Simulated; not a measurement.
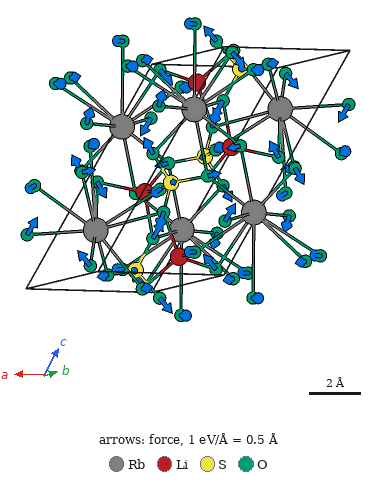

Starting geometry of solid RbLiSO₄ (set up in P2_1/c) with the computed forces as blue arrows. Style: ball-and-stick. Shown: the cell of the calculation, reduced to other axes, from a free direction. Lengths and directions refer to the drawn axes.

Method: DFT, PBE, plane-wave PAW, default files, scalar-relativistic. (plane-wave cutoff 420 eV; k-point mesh 4 × 2 × 2; occupations fermi dirac; smearing width 0.02 eV; no spin polarisation; atoms relaxed in a fixed cell; force threshold 0.02 eV/Å; at most 60 steps)

Is this structure relaxed? If not, where do the atoms go?

It isn't relaxed: the largest force vector, on O atoms, is 1.96 eV/Å. The final displacements follow the starting forces only in part (cosine between the two patterns 0.43). The largest moves, 0.070 Å, are those of O atoms. By element the largest moves are O 0.070 Å, Rb 0.049 Å, Li 0.044 Å, S 0.034 Å. The lattice vectors keep their values. Near-neighbour distances that change, for instance: O–Rb 3.400 → 3.327 Å, O–Rb 3.166 → 3.096 Å, O–Rb 3.165 → 3.127 Å, O–S 1.453 → 1.487 Å. Among the angles between lasting bonds that change: Li–O–S 142.4° → 139.1°, Rb–O–Rb 172.0° → 169.6°, Li–O–S 129.4° → 127.4°. The space group stays P2_1/c (No. 14). After 4 geometry steps the energy has fallen by 0.390 eV per cell of the calculation. The largest force component goes from 1.9 to 0.018 eV/Å.

Timing: the run behind this (28 atoms in its input) needed 57 s on one thread of AMD EPYC 9R45 (Zen 5). Launch command: `dft run input.yaml --threads 1 --pin off --max-ram 3072MiB --backend cpu --events-out ev --progress --plain --runs-dir out`. The host was shared, and the program was a development build.
